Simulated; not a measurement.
## Geometry relaxation, with input and output: LaRuSi3 (part 2 of 2)

Continued. System: LaRuSi3 (I4mm, 5 atoms in the cell). Method: DFT PBE, scalar-relativistic, plane waves, PAW, no spin polarisation; cutoff 420 eV, 10×10×10 k-mesh, Gaussian smearing of 0.05 eV. The structure derives from a Materials Project entry.

Geometry of the input (Å; fractional positions):
```
-2.1398  2.1398  4.9988
2.1398  -2.1398  4.9988
2.1398  2.1398  -4.9988
La 0.9993  0.9993  -0.0000
Ru 0.6557  0.6557  0.0000
Si 0.4177  0.4177  -0.0000
Si 0.2607  0.7607  0.5000
Si 0.7607  0.2607  0.5000
```

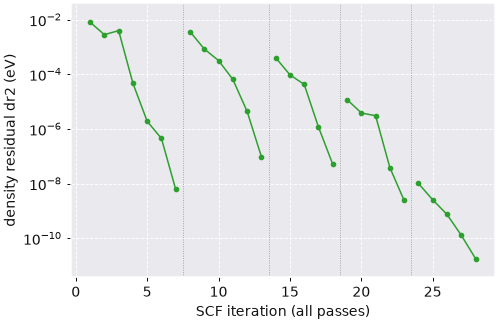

**Figure 1.** Convergence of the self-consistent field: density residual dr2 against the SCF iteration. The dotted lines part the SCF passes of the relaxation: geometry steps, rejected trials and re-solves on a re-selected basis. The 5 passes take 5 to 7 iterations each, 28 in all.

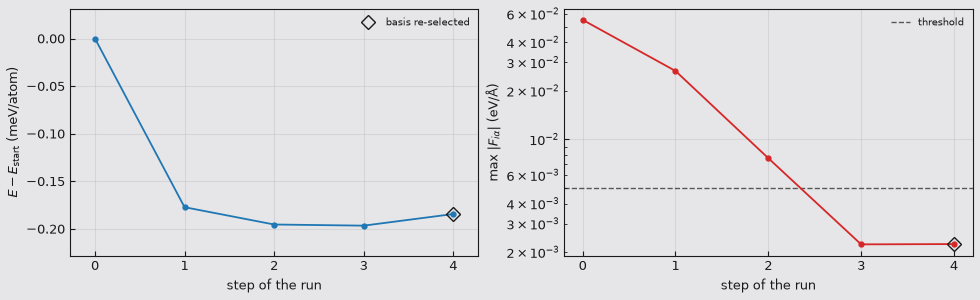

**Figure 2.** Progress of the relaxation, step by step (the first geometry is step 0 here and step 1 in the log). Over 3 geometry steps the energy falls by 0.2 meV per atom. Largest force component: 0.055 eV/Å at the start, 0.0022 eV/Å at the end. The pressure goes from −0.41 to −0.01 GPa. The largest moves relative to the cell, 0.004 Å, are those of La1, Ru2, Si4 and Si5. By element the largest moves are La 0.004 Å, Si 0.004 Å, Ru 0.004 Å. Cell: a = b 4.280 → 4.270 Å (−0.2 %), c 9.998 → 10.005 Å (+0.1 %). Volume −0.4 %. Among the contacts that change: La1–Si3 3.134 → 3.126 Å, La1–Si4 3.205 → 3.197 Å. The space group stays I4mm (No. 107). A last SCF at the same geometry on a re-selected plane-wave basis shifts the energy by +0.0 meV per atom. (Atoms are counted from 1 in the order of the input.)

```
basis re-selected at this cell: Δ(F+E_penalty+E_count) = +6.088e-5 eV, ΔP = -0.000 GPa vs the last step (what re-selecting the basis moved, of the pressure what is left beyond the Pulay correction that the steps carried, after the strain that the cell walked since its last selection, with what the two solves' SCF thresholds leave and, on support functions, any second-order correction that the steps lacked; it is no measure of the basis error at this ecutwfc). This SCF's stress stands 1.23e-2 GPa from its target on what of the cell is left free (relax.cell.stress_tol is 5.00e-2 GPa) and its largest allowed force component is 2.24e-3 eV/Å (relax.f_tol is 5.00e-3 eV/Å): within both
SCF converged after 5 iterations
Free energy (F): -14039.764208 eV
Harris-Foulkes:  -14039.764208 eV  (|F-HF|=3.64e-12)
Internal energy: -14039.762251 eV  (E = F + TS)
E sigma→0 (E₀):  -14039.763230 eV
Entropy (-TS):   -0.001956 eV (-0.391 meV/atom)
Fermi energy:    12.542601 eV
--- Per-component energies (eV) ---
  E_band       = -155.268630
  E_kinetic    = 833.694842
  E_local      = -2615.275881  (includes V_loc(G=0)·N_el)
  E_nonlocal   = 515.426040
  E_hartree    = 968.031553
  E_xc         = -499.188971
  E_vxc        = -532.060000  (∫ρ·V_xc dr)
  E_paw        = -10415.466243  (= ΣΔE_a)
  E_vpaw       = -293.116476  (= ΣTr[D̂ρ^β])
  E_aug_tail   = -0.000137  (compensation charges beyond the density's cutoff)
  E_ewald      = -2826.983454
  E_smearing   = -0.001956  (= −TS)
  E_closure    = -0.000000  (closes the sum)
  Σ components = -14039.764208   (vs F -14039.764208, Δ=0.00e0)
--- Forces (eV/Å), atoms counted from 1 ---
  atom   1  La    -0.00000000     0.00000000     0.00136815
  atom   2  Ru     0.00000000    -0.00000000    -0.00078043
  atom   3  Si    -0.00000000     0.00000000    -0.00224498
  atom   4  Si    -0.00000000     0.00000000     0.00082722
  atom   5  Si     0.00000000    -0.00000000     0.00082722
  max |Σ_I F_I| component: 2.83e-6 eV/Å
--- Stress (GPa, compression-positive) ---
       -0.012274       0.000000      -0.000000
        0.000000      -0.012274      -0.000000
       -0.000000      -0.000000       0.008511
  P = ⅓ Tr σ = -0.0053 GPa (-0.053 kbar)
--- Band table (eV; the first three rows and the last of 102) ---
  k-point 0: bands = ["-59.4992", "-29.5688", "-29.5688", "-29.5616", "-19.5090", "-3.4610", "-3.2234", "-3.2234", "1.4306", "6.3460", "6.6782", "8.1894", "8.1894", "9.3400", "9.7569", "10.6167", "10.8275", "11.7618", "11.7618", "13.1051", "13.1051", "14.2367", "14.8611", "14.9607", "15.0555"]
  k-point 1: bands = ["-59.4992", "-29.5692", "-29.5692", "-29.5615", "-19.5056", "-3.4531", "-3.2700", "-3.2519", "1.6226", "6.2799", "6.3599", "7.9552", "8.3980", "9.6048", "10.1893", "10.4766", "10.7131", "11.8214", "11.9337", "12.2450", "12.9557", "14.3693", "14.9099", "15.0388", "15.0417"]
  k-point 2: bands = ["-59.4991", "-29.5702", "-29.5701", "-29.5612", "-19.4968", "-3.4414", "-3.3625", "-3.3255", "2.1354", "5.6149", "6.2576", "7.8473", "8.7734", "9.5636", "10.0677", "10.5576", "10.9000", "11.2209", "11.9052", "12.2855", "13.0085", "14.5833", "14.9417", "15.0399", "15.0585"]
  k-point 101: bands = ["-59.4992", "-29.5688", "-29.5688", "-29.5619", "-19.5067", "-3.6178", "-3.2281", "-3.2281", "2.2975", "5.1162", "6.3676", "8.6355", "8.6355", "8.7663", "10.7086", "10.8135", "10.8135", "10.9428", "12.8057", "13.6573", "13.6573", "14.2078", "14.3738", "14.8140", "15.1510"]
--- Relaxed structure (4 steps of the walk, 4 accepted, 1 SCFs on fresh bases) ---
  F+E_penalty+E_count = -14039.76420793 eV   max|allowed force component| = 2.244e-3 eV/Å   (the final SCF, on the basis selected at the relaxed cell)
  cell:  # Å, volume = 91.1990 Å³
    - [-2.1348364087718856, 2.1348364087718856, 5.002656909771324]
    - [2.1348364087718856, -2.1348364087718856, 5.002656909771324]
    - [2.1348364087718856, 2.1348364087718856, -5.002656909771324]
  atoms:
    - { symbol: La, position: [0.9988874752556839, 0.9988874752556839, -1.43474922499045e-33] }
    - { symbol: Ru, position: [0.6552811344516652, 0.6552811344516652, -2.908462466388196e-35] }
    - { symbol: Si, position: [0.4177580594210498, 0.4177580594210498, -1.9520126095681413e-33] }
    - { symbol: Si, position: [0.26103716043580044, 0.7610371604358003, 0.49999999999999994] }
    - { symbol: Si, position: [0.7610371604358003, 0.26103716043580044, 0.49999999999999994] }
```

**Trajectory as extended XYZ (Å, eV, eV/Å), 5 frames, from step=1 to step=5**
```
5
Lattice="-2.1398 2.1398 4.9988 2.1398 -2.1398 4.9988 2.1398 2.1398 -4.9988" Properties=species:S:1:pos:R:3:forces:R:3 step=1 energy=-14039.76329 pressure_GPa=-0.41
La    0.0000    0.0000    9.9905    0.0000   0.0000  -0.0326
Ru    0.0000    0.0000    6.5549    0.0000   0.0000  -0.0551
Si    0.0000    0.0000    4.1763    0.0000   0.0000   0.0088
Si    2.1398    0.0000    2.6060    0.0000   0.0000   0.0394
Si    0.0000    2.1398    2.6060    0.0000   0.0000   0.0394
5
Lattice="-2.1334 2.1334 5.0033 2.1334 -2.1334 5.0033 2.1334 2.1334 -5.0033" Properties=species:S:1:pos:R:3:forces:R:3 step=2 energy=-14039.76417 pressure_GPa=0.15
La    0.0000    0.0000    9.9924    0.0000   0.0000   0.0265
Ru    0.0000    0.0000    6.5567    0.0000   0.0000   0.0112
Si    0.0000    0.0000    4.1819    0.0000   0.0000  -0.0167
Si    2.1334    0.0000    2.6131    0.0000   0.0000  -0.0106
Si    0.0000    2.1334    2.6131    0.0000   0.0000  -0.0106
5
Lattice="-2.1345 2.1345 5.0036 2.1345 -2.1345 5.0036 2.1345 2.1345 -5.0036" Properties=species:S:1:pos:R:3:forces:R:3 step=3 energy=-14039.76426 pressure_GPa=0.01
La    0.0000    0.0000    9.9968    0.0000   0.0000  -0.0076
Ru    0.0000    0.0000    6.5570    0.0000   0.0000   0.0054
Si    0.0000    0.0000    4.1809    0.0000   0.0000  -0.0076
Si    2.1345    0.0000    2.6120    0.0000   0.0000   0.0050
Si    0.0000    2.1345    2.6120    0.0000   0.0000   0.0050
5
Lattice="-2.1348 2.1348 5.0027 2.1348 -2.1348 5.0027 2.1348 2.1348 -5.0027" Properties=species:S:1:pos:R:3:forces:R:3 step=4 energy=-14039.76427 pressure_GPa=-0.01
La    0.0000    0.0000    9.9942    0.0000   0.0000   0.0014
Ru    0.0000    0.0000    6.5563    0.0000   0.0000  -0.0007
Si    0.0000    0.0000    4.1798    0.0000   0.0000  -0.0022
Si    2.1348    0.0000    2.6118    0.0000   0.0000   0.0008
Si    0.0000    2.1348    2.6118    0.0000   0.0000   0.0008
5
Lattice="-2.1348 2.1348 5.0027 2.1348 -2.1348 5.0027 2.1348 2.1348 -5.0027" Properties=species:S:1:pos:R:3:forces:R:3 step=5 energy=-14039.76421 pressure_GPa=-0.01
La    0.0000    0.0000    9.9942    0.0000   0.0000   0.0014
Ru    0.0000    0.0000    6.5563    0.0000   0.0000  -0.0008
Si    0.0000    0.0000    4.1798    0.0000   0.0000  -0.0022
Si    2.1348    0.0000    2.6118    0.0000   0.0000   0.0008
Si    0.0000    2.1348    2.6118    0.0000   0.0000   0.0008
```

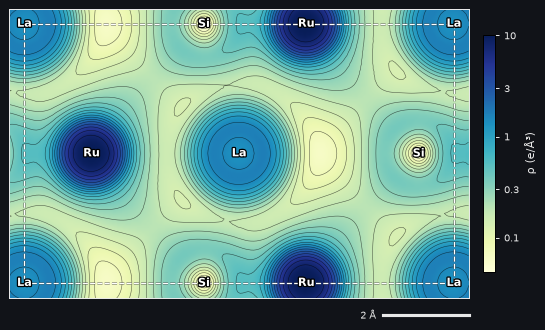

**Figure 3.** Valence electron density on the (11̄0) plane of the conventional cell. Atoms in the plane: La, Ru and Si. Si–Ru (2.38 Å): ρ is about 0.58 e/Å³ halfway. La–Si (3.13 Å): the density is about 0.18 e/Å³ at the midpoint. Away from the nuclei the density in this plane falls to 0.06 e/Å³ at its lowest. In a PAW calculation such maps are meaningful between the atoms, not at the nuclei.

The PBE cell relaxation behind this (5 atoms in its input) took 17 s of wall time on 8 threads of Arm Neoverse V2, with a peak memory of 0.63 GiB. The command was `dft run input.yaml --threads 8 --pin off --max-ram 14336MiB --backend cpu --events-out ev --progress --plain --runs-dir out`. The host was shared, and the program was a development build.
